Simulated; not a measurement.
# Calculations on LiBe$_{15}$S$_{16}$

### Relaxation

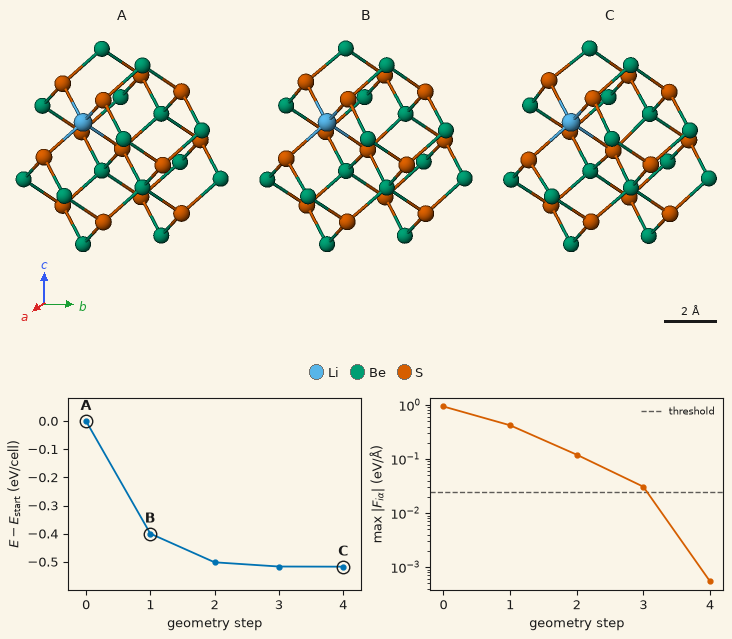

Frames of a relaxation of a defect cell of composition LiBe15S16, marked on the history of the run. A ball-and-stick model of the atoms within 4.2 Å of the atom that moves most (axes of the conventional cell (2 times the calculation's cell) (origin shifted)), seen slightly off an axis. Lengths and directions refer to the drawn axes.

Case: Li on a Be site (a), charge +0, atoms relaxed at the host's cell.

Level of theory: DFT PBE, scalar-relativistic, plane waves, PAW.

Input file:
```yaml
crystal:
  lattice:
    - [4.876118897, 4.876118897, 4.876118897]
    - [-4.876118897, -4.876118897, 4.876118897]
    - [4.876118897, -4.876118897, -4.876118897]
  atoms:
    - { symbol: Li, position: [0.75, 0.25, 0.0], spin: 0.2 }
    - { symbol: Be, position: [0.0, 0.0, 0.0] }
    - { symbol: Be, position: [0.75, 0.5, 0.75] }
    - { symbol: Be, position: [0.0, 0.25, 0.75] }
    - { symbol: Be, position: [0.25, 0.0, 0.75] }
    - { symbol: Be, position: [0.25, 0.75, 0.0] }
    - { symbol: Be, position: [0.5, 0.5, 0.0] }
    - { symbol: Be, position: [0.75, 0.0, 0.25] }
    - { symbol: Be, position: [0.75, 0.75, 0.5] }
    - { symbol: Be, position: [0.0, 0.5, 0.5] }
    - { symbol: Be, position: [0.25, 0.25, 0.5] }
    - { symbol: Be, position: [0.5, 0.0, 0.5] }
    - { symbol: Be, position: [0.5, 0.75, 0.75] }
    - { symbol: Be, position: [0.0, 0.75, 0.25] }
    - { symbol: Be, position: [0.25, 0.5, 0.25] }
    - { symbol: Be, position: [0.5, 0.25, 0.25] }
    - { symbol: S, position: [0.75, 0.25, 0.75], spin: 0.2 }
    - { symbol: S, position: [0.0, 0.0, 0.75] }
    - { symbol: S, position: [0.75, 0.5, 0.5] }
    - { symbol: S, position: [0.0, 0.25, 0.5] }
    - { symbol: S, position: [0.25, 0.0, 0.5] }
    - { symbol: S, position: [0.25, 0.75, 0.75] }
    - { symbol: S, position: [0.5, 0.5, 0.75] }
    - { symbol: S, position: [0.75, 0.0, 0.0], spin: 0.2 }
    - { symbol: S, position: [0.75, 0.75, 0.25] }
    - { symbol: S, position: [0.0, 0.5, 0.25], spin: 0.2 }
    - { symbol: S, position: [0.25, 0.25, 0.25] }
    - { symbol: S, position: [0.5, 0.0, 0.25] }
    - { symbol: S, position: [0.5, 0.75, 0.5] }
    - { symbol: S, position: [0.0, 0.75, 0.0] }
    - { symbol: S, position: [0.25, 0.5, 0.0] }
    - { symbol: S, position: [0.5, 0.25, 0.0], spin: 0.2 }
  host:
    lattice:
      - [0.0, 2.4380594485, 2.4380594485]
      - [2.4380594485, 0.0, 2.4380594485]
      - [2.4380594485, 2.4380594485, 0.0]
    atoms:
      - { symbol: Be, position: [0.0, 0.0, 0.0] }
      - { symbol: S, position: [0.75, 0.75, 0.75] }
basis:
  ecutwfc: 420
  xc_grid: 2
kpoints:
  mp_grid: { grid: [2, 2, 2], shift: [0.5, 0.5, 0.5] }
hamiltonian:
  xc: pbe
scf:
  occupations: { method: gaussian, width: 0.01 }
output:
  forces: true
  stress: false
  eigenvalues: true
  populations: true
  charged_corrections:
    defect_position: [0.75, 0.25, 0.0]
    epsilon: [[7.282, 0.0, 0.0], [0.0, 7.282, 0.0], [0.0, 0.0, 7.282]]
  write_density: true
  write_potential: true
  elf: true
  volumetric_format: npy
magnetization:
  spin_polarized: true
relax:
  adjacent_minimum: "off"
  f_tol: 0.025
  max_steps: 45
```

Command:
```bash
dft run input.yaml --threads 4 --pin off --max-ram 6144MiB --backend cpu --events-out ev --progress --plain --runs-dir out
```

Describe the path.

Answer. The largest moves, 0.17 Å, are those of S17, S24, S26 and S32. S24 goes along [−1 1 −1]. Largest moves by element: S 0.17 Å, Be 0.03 Å. Li stays in place. The cell doesn't change. Some distances before and after: Li1–S17 2.111 → 2.282 Å, Be10–S26 2.111 → 2.071 Å, Be11–S20 2.111 → 2.096 Å. Among the angles between lasting bonds that change: Li1–S24–Be2 109.5° → 105.7°, S24–Be2–S30 109.5° → 105.8°, Be2–S24–Be8 109.5° → 113.0°. After 4 geometry steps the energy has fallen by 0.517 eV per cell of the calculation. The largest force component goes from 0.94 to 0.00055 eV/Å. The run took 42 s on 4 threads of Arm Neoverse V1, on a shared host, peak memory 1.2 GiB. From step 0 to 1: S atoms move most (0.09 Å), energy −0.400 eV per cell of the calculation. From step 1 to 4: S atoms move most (0.08 Å), energy −0.117 eV per cell of the calculation.

Limits of the set-up: the k-point mesh may be coarse for a cell with partly filled bands; the periodic images lie only 8.4 Å apart, so the values are limited by the cell's size.

### Relaxation

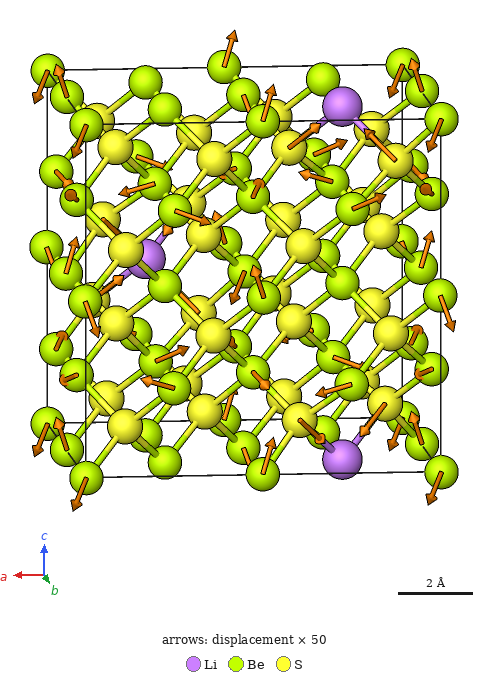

A relaxation of a defect cell of composition LiBe$_{15}$S$_{16}$ (cell charge −1). The starting structure is drawn; orange arrows show the displacements, 50 times their true length.

Style: ball-and-stick. Shown: the conventional cell (2 times the calculation's cell), from a free direction. Lengths and directions refer to the drawn axes.

Case: Li on a Be site (a), charge -1, atoms relaxed at the host's cell.

Computed with DFT PBE, scalar-relativistic, plane waves, PAW. (plane-wave cutoff 420 eV; k-point mesh 2 × 2 × 2; occupations gaussian; smearing width 0.01 eV; mesh shifted by (0.5, 0.5, 0.5); no spin polarisation; atoms relaxed in a fixed cell; force threshold 0.025 eV/Å; at most 45 steps)

> What did the optimiser do to the structure, and how much energy did it gain?

The largest moves, 0.028 Å, are those of S atoms. Largest moves by element: S 0.028 Å, Be 0.022 Å. Li stays in place. The cell stays as it was. Among the contacts that change: Li–S 2.282 → 2.254 Å, Be–S 2.071 → 2.059 Å, Be–S 2.115 → 2.126 Å. The energy falls by 37.5 meV per cell of the calculation in 2 accepted moves (3 points after the start). Largest force component: 0.19 eV/Å at the start, 0.018 eV/Å at the end. 1 step only repeated the SCF at the same geometry.

Limits of the set-up: the periodic images lie only 8.4 Å apart, so the values are limited by the cell's size; the cell is charged, on a uniform background, and energies carry no finite-size correction.

### Defect

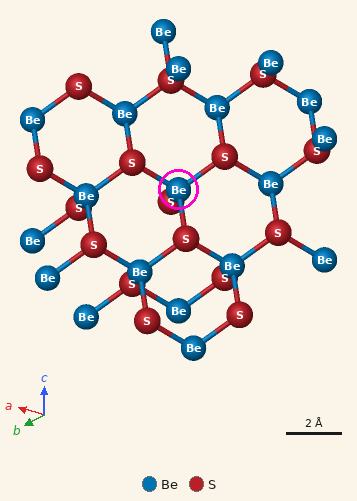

Perfect BeS. Style: ball-and-stick. Shown: the atoms within 6.0 Å of one point, in a slice 4.2 Å thick across the line of sight, from a free direction.

Method: DFT PBE, scalar-relativistic, plane waves, PAW. Set-up: plane-wave cutoff 420 eV; k-point mesh 2 × 2 × 2; occupations gaussian; smearing width 0.01 eV; mesh shifted by (0.5, 0.5, 0.5); collinear spin. The cell is small and the k-mesh coarse, so the numbers are rough. The axes drawn are those of the host's conventional cell.

A beryllium atom is replaced by lithium at the ringed place, in charge state 0. The supercell has 32 sites, and the atoms are relaxed at the host's cell.

How do the neighbours respond?

Answer. In the host the Be atom has 4 S at 2.11 Å; the Li atom ends with 4 S at 2.28 Å. Of the host's atoms, a sulfur atom moves furthest from its site, by 0.17 Å. Relaxing the atoms from the host's sites lowers the energy by 0.52 eV. At a tolerance of 0.02 Å the relaxed supercell has space group I-43m.

The relaxed defect, seen from the same direction:

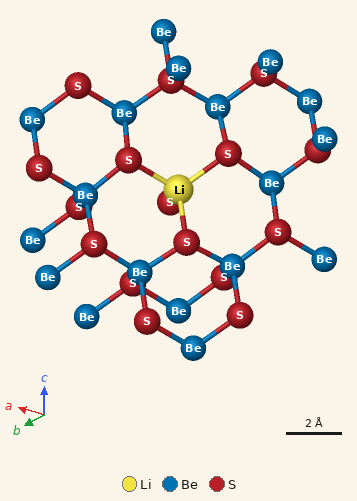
